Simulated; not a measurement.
**Field-gradient calculation of Sn2Ir**

- system: Sn2Ir (Fm-3m, 3 atoms in the cell)
- method: DFT, LDA, PAW with the program's default frozen-core files, scalar-relativistic, no spin polarisation

The structure derives from an entry of the Crystallography Open Database. It belongs to a series of runs on one base structure; here: volume scaled by 1.01, PAW files.

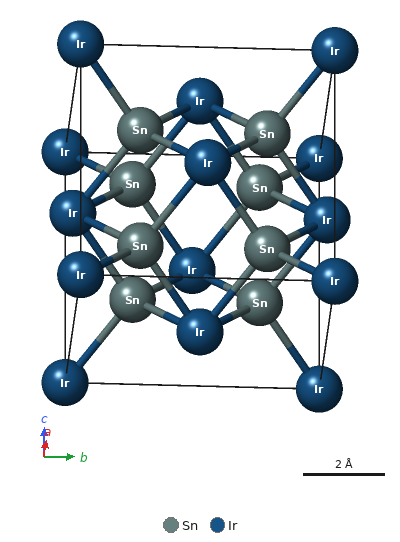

The input geometry (ball-and-stick view of the cell 4 times as large as that of the calculation, set on its symmetry axes, seen at an oblique angle). An atom can appear more than once, as a periodic image.

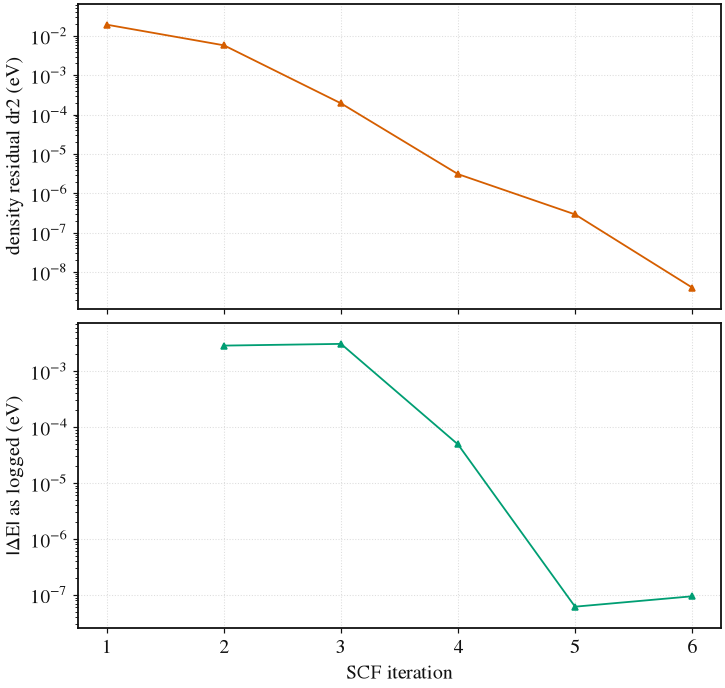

Convergence of the self-consistent field: density residual dr2 and size of the energy change against the SCF iteration. The residual falls at every step.

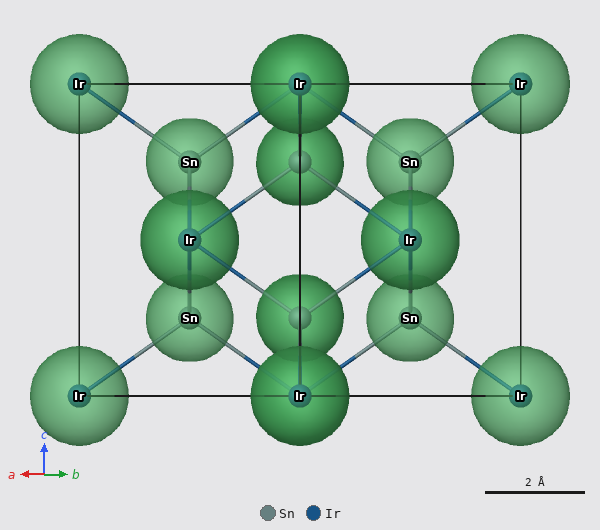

Isosurface of the valence pseudo-density at 0.8 e/Å³ (green), seen along [110]. Sticks mark near contacts. The outline is the cell set on symmetry axes. At this value the density breaks into separate islands; it holds about 70 % of the electrons treated as valence (semicore included). It is pinched off along the Sn–Ir (2.75 Å) contacts. On the grid the lowest density along these lines, outside the cores, is 0.39 e/Å³ (Sn–Ir, 2.75 Å). Core electrons are frozen (PAW), so the fields are smoothed inside the atomic spheres.

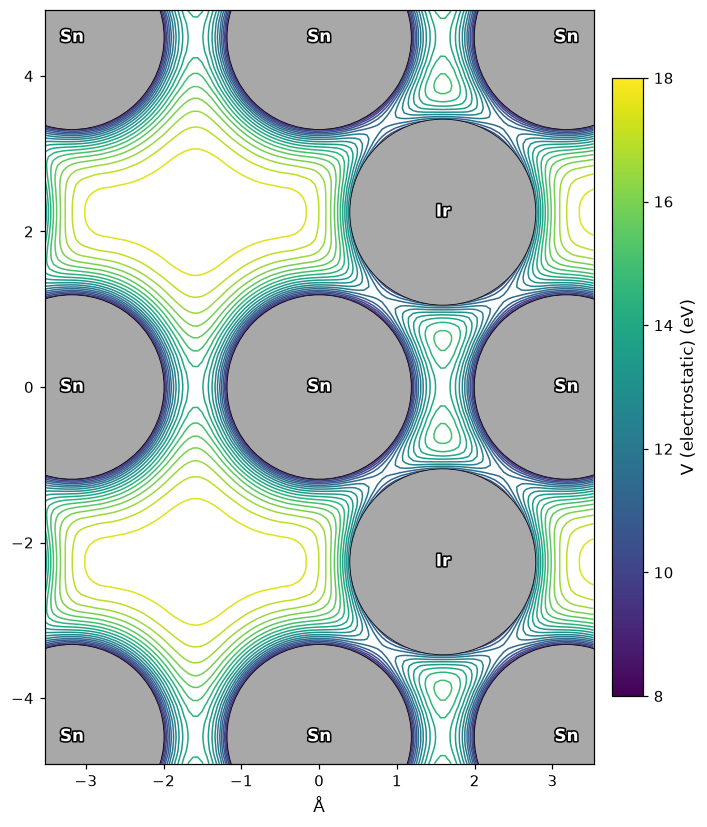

Electrostatic potential (local pseudopotential plus Hartree) felt by an electron on the (110) plane of the conventional cell. Grey discs, where drawn, cover atomic cores. Atoms in the plane: Sn and Ir. Outside the cores the potential energy rises away from the atoms and is highest about 2.7 Å from the nearest atoms; outside the discs it spans about 9 eV, and its zero is arbitrary.

The input that produced these results follows, with the program's output.

### The input
```yaml
crystal:
  lattice:
    - [0.0, 3.1795283165, 3.1795283165]
    - [3.1795283165, 0.0, 3.1795283165]
    - [3.1795283165, 3.1795283165, 0.0]
  atoms:
    - { symbol: Sn, position: [0.25, 0.25, 0.25] }
    - { symbol: Sn, position: [0.75, 0.75, 0.75] }
    - { symbol: Ir, position: [0.0, 0.0, 0.0] }
kpoints:
  mp_grid: { grid: [10, 10, 10] }
scf:
  occupations: { method: fermi_dirac, width: 0.03 }
hamiltonian:
  xc: lda
  pseudopotentials: { kind: paw }
output:
  forces: true
  stress: true
  eigenvalues: true
  efg: { contact_densities: true }
  write_density: true
  write_potential: true
  elf: true
  volumetric_format: npy
```

Launched with:
```bash
dft run input.yaml --threads 1 --pin off --max-ram 4096MiB --backend cpu --events-out ev --progress --plain --runs-dir out
```

### The program's output
```
Sn, Ir: output.efg is read without spin–orbit coupling, which moves field gradients at and beside such atoms by some per cent and up to a factor of two; PAW files take it under magnetization.noncollinear and magnetization.spin_orbit
Engine: dft, aarch64-unknown-linux-gnu
Pseudopotentials: kind: paw
Pseudopotential: Sn, paw, valence charge 14, recommended cutoff 420 eV (normal), Sn.paw
Pseudopotential: Ir, paw, valence charge 17, recommended cutoff 420 eV (normal), Ir.paw
Functional definition: SPW92
  exchange = slater_x
  correlation = pw_c
Crystal: 3 atoms, lattice volume = 64.286 Å³
Basis set: ecut = 420 eV, 1243 PW (Γ)
Bands: 27, of which v1, the nominal top of the filled ones, is band 23 counted from 1 (22 counted from 0)
Symmetry: 48 space group operations
Space group: Fm-3m (ITA 225), of the structure as read, at distance tolerance 4.0e-5 Å
k-points: 47 of 1000
Non-local potential: Sn, projectors of the file, l = 0: 2, l = 1: 2, l = 2: 2, l = 3: 2
Non-local potential: Ir, projectors of the file, l = 0: 3, l = 1: 2, l = 2: 2, l = 3: 1
PAW form: soft (Blöchl's): semilocal exchange-correlation on the pseudo side does not see the compensation charge
PAW frozen core: Sn, regenerated for the run's functional, and the local potential with it (the file was generated under x = pbe(κ = 0.804, μ = 0.2195149727645171), c = pbe(β = 0.06672455060314922))
PAW frozen core: Ir, regenerated for the run's functional, and the local potential with it (the file was generated under x = pbe(κ = 0.804, μ = 0.2195149727645171), c = pbe(β = 0.06672455060314922))
PAW one-centre angular grid: Sn, 590 points (default); XC on 64 Gauss nodes
PAW one-centre angular grid: Ir, 590 points (default); XC on 64 Gauss nodes
Initial density: superposition of atomic densities (neutral atoms: chi_scale 0, normalization atom), corrected by the library's trained network
Initial wavefunctions: pseudopotential atomic-orbital guess
Functional: x = slater, c = lda
SCF iter   1: F=—  HF=-23423.340117 eV  |F-HF|=—  |Δ(HF+E_count)|=         —  Δρ=8.24e-3  dr2=1.93e-2  ethr=1.77e-3  ⟨swp⟩=6.3  Hψ=5493  notcnv=0
preconditioner: auto → LDOS  [metal: Δε(μ)=0.036 eV  Ē_g=16.825 eV  σ=0.030 eV  W_gap=0.29  n_scr=14 (ndim 8)  ℏωp=28.2 eV  f_vac=0.036  D(μ)=1.90/eV (n_scr^D=14)  β→1.0]
SCF iter   2: F=—  HF=-23423.337245 eV  |F-HF|=—  |Δ(HF+E_count)|=   2.87e-3  Δρ=3.33e-3  dr2=5.78e-3  ethr=4.28e-5  ⟨swp⟩=2.0  Hψ=2713  notcnv=0  defer=13
SCF iter   3: F=—  HF=-23423.334165 eV  |F-HF|=—  |Δ(HF+E_count)|=   3.08e-3  Δρ=7.17e-4  dr2=1.94e-4  ethr=1.28e-5  ⟨swp⟩=2.0  Hψ=2324  notcnv=0  defer=13
SCF iter   4: F=—  HF=-23423.334116 eV  |F-HF|=—  |Δ(HF+E_count)|=   4.90e-5  Δρ=1.02e-4  dr2=3.09e-6  ethr=4.31e-7  ⟨swp⟩=2.1  Hψ=2106  notcnv=0  defer=13
SCF iter   5: F=—  HF=-23423.334116 eV  |F-HF|=—  |Δ(HF+E_count)|=   6.17e-8  Δρ=2.26e-5  dr2=2.93e-7  ethr=6.87e-9  ⟨swp⟩=2.1  Hψ=2113  notcnv=0  defer=13
SCF iter   6: F=-23423.334116 eV  HF=-23423.334116 eV  |F-HF|=8.88e-10  |Δ(HF+E_count)|=   9.46e-8  Δρ=3.56e-6  dr2=4.07e-9  ethr=2.22e-10  ⟨swp⟩=10.0  Hψ=8262  notcnv=0
SCF 1 converged in 6 iterations: F = -23423.334116 eV  dr2 = 4.07e-9
  greatest PAW one-centre occupation: 1.000 electrons in one spin orbital (limit 2), on the Ir atom at site 2 (counted from 0), in its partial waves of l = 0
SCF converged after 6 iterations
Free energy (F): -23423.334116 eV
Harris-Foulkes:  -23423.334116 eV  (|F-HF|=8.88e-10)
Internal energy: -23423.328956 eV  (E = F + TS)
E sigma→0 (E₀):  -23423.331536 eV
Entropy (-TS):   -0.005160 eV (-1.720 meV/atom)
Fermi energy:    14.267693 eV
--- Per-component energies (eV) ---
  E_band       = -323.185777
  E_kinetic    = 1004.832407
  E_local      = -3299.145774  (includes V_loc(G=0)·N_el)
  E_nonlocal   = 26.322910
  E_hartree    = 1700.455679
  E_xc         = -1024.785093
  E_vxc        = -498.034349  (∫ρ·V_xc dr)
  E_paw        = -16949.127482  (= ΣΔE_a)
  E_vpaw       = -958.072364  (= ΣTr[D̂ρ^β])
  E_aug_tail   = 0.000050  (compensation charges beyond the density's cutoff)
  E_ewald      = -4883.143053
  E_core_change = 1.261399  (= ΣΔE_core)
  E_smearing   = -0.005160  (= −TS)
  E_closure    = -0.000000  (closes the sum)
  Σ components = -23423.334116   (vs F -23423.334116, Δ=0.00e0)
--- Forces (eV/Å), atoms counted from 1 ---
  atom   1  Sn     0.00000000     0.00000000    -0.00000000
  atom   2  Sn     0.00000000    -0.00000000     0.00000000
  atom   3  Ir    -0.00000000     0.00000000    -0.00000000
  max |Σ_I F_I| component: 9.25e-17 eV/Å
--- Stress (GPa, compression-positive) ---
       -3.347573      -0.000000      -0.000000
       -0.000000      -3.347573      -0.000000
        0.000000       0.000000      -3.347573
  P = ⅓ Tr σ = -3.3476 GPa (-33.476 kbar)
--- PAW observables at the nuclei: V_zz in 10²¹ V/m², potentials from the cell's mean, atoms counted from 1 ---
  atom   1  Sn V_zz =    +0.000000   η = 0.0000   by run symmetry: forbidden
            electrostatic potential = -8179.123337 V   contact ρ = 1231435.925376 e/Å³
  atom   2  Sn V_zz =    +0.000000   η = 0.0000   by run symmetry: forbidden
            electrostatic potential = -8179.123337 V   contact ρ = 1231435.925376 e/Å³
  atom   3  Ir V_zz =    +0.000000   η = 0.0000   by run symmetry: forbidden
            electrostatic potential = -15786.152056 V   contact ρ = 11123743.692711 e/Å³
--- Band table (eV; the first three rows and the last of 47) ---
  k-point 0: bands = ["-77.3077", "-34.1645", "-34.1645", "-34.1645", "-7.1482", "-7.1482", "-7.0310", "-7.0310", "-7.0310", "-6.8746", "-6.8746", "-6.8746", "-6.7432", "-6.7432", "2.7487", "9.9245", "9.9245", "9.9245", "11.8355", "12.1857", "12.1857", "17.8405", "17.8405", "17.8405", "18.1538", "18.1538", "18.1538"]
  k-point 1: bands = ["-77.3077", "-34.1647", "-34.1645", "-34.1645", "-7.1384", "-7.1384", "-7.0303", "-7.0271", "-7.0271", "-6.8781", "-6.8781", "-6.8767", "-6.7535", "-6.7535", "2.8716", "9.3973", "9.9876", "9.9876", "12.1386", "12.1386", "12.4264", "16.1681", "17.1505", "17.1505", "18.1603", "18.3495", "18.3495"]
  k-point 2: bands = ["-77.3077", "-34.1650", "-34.1646", "-34.1646", "-7.1101", "-7.1101", "-7.0257", "-7.0157", "-7.0157", "-6.8886", "-6.8886", "-6.8848", "-6.7832", "-6.7832", "3.2341", "8.4972", "10.1550", "10.1550", "12.0445", "12.0445", "13.3122", "14.5133", "16.2190", "16.2190", "17.6062", "18.3892", "18.3892"]
  k-point 46: bands = ["-77.3077", "-34.1656", "-34.1652", "-34.1648", "-7.0740", "-7.0405", "-7.0294", "-6.9849", "-6.9489", "-6.9458", "-6.9238", "-6.8907", "-6.8641", "-6.8160", "6.3476", "6.7208", "8.4998", "9.6596", "11.7410", "11.8281", "11.8301", "12.3027", "13.4203", "16.8128", "18.4817", "19.0782", "20.9278"]
```

### File rho_z.tsv
```
# z_ang	rho[e/angstrom^3]
# format = dft-planar-average/11
# lattice	0.000000000	3.179528316	3.179528316
# lattice	3.179528316	0.000000000	3.179528316
# lattice	3.179528316	3.179528316	0.000000000
# sites	3
# site	50	1.589764158	1.589764158	1.589764158
# site	50	4.769292475	4.769292475	4.769292475
# site	77	0.000000000	0.000000000	0.000000000
0.000000	1.001476e0
0.140517	9.924500e-1
0.281033	9.658075e-1
0.421550	9.271217e-1
0.562067	8.922633e-1
0.702583	8.794480e-1
0.843100	8.913179e-1
0.983616	9.064294e-1
1.124133	8.899668e-1
1.264650	8.181357e-1
1.405166	6.962890e-1
1.545683	5.528402e-1
1.686200	4.190732e-1
1.826716	3.149285e-1
1.967233	2.460147e-1
2.107749	2.085998e-1
2.248266	1.969654e-1
2.388783	2.085998e-1
2.529299	2.460147e-1
2.669816	3.149285e-1
2.810333	4.190732e-1
2.950849	5.528402e-1
3.091366	6.962890e-1
3.231882	8.181357e-1
3.372399	8.899668e-1
3.512916	9.064294e-1
3.653432	8.913179e-1
3.793949	8.794480e-1
3.934466	8.922633e-1
4.074982	9.271217e-1
4.215499	9.658075e-1
4.356015	9.924500e-1
```

### Results in brief

```json
{"quantity": "outcome", "value": "converged"}
{"quantity": "space group (tolerance 0.01 Å)", "value": "Fm-3m (225)"}
{"quantity": "electrons treated", "value": "45"}
{"quantity": "free energy", "value": "−23423.3341 eV"}
{"quantity": "Fermi energy", "value": "14.268 eV"}
{"quantity": "pressure", "value": "−3.35 GPa"}
{"quantity": "field gradient V_zz (10²¹ V/m²)", "value": "zero at all sites"}
{"quantity": "largest force (length of the vector)", "value": "under 0.001 eV/Å"}
{"quantity": "hardware", "value": "1 thread of Arm Neoverse V1, 24 GiB of memory available, shared host"}
{"quantity": "wall time", "value": "8.1 s"}
{"quantity": "peak memory", "value": "0.44 GiB"}
```

### Notes

The program warns: the field gradients leave out spin–orbit coupling. Spin–orbit coupling is left out, which matters for Ir.
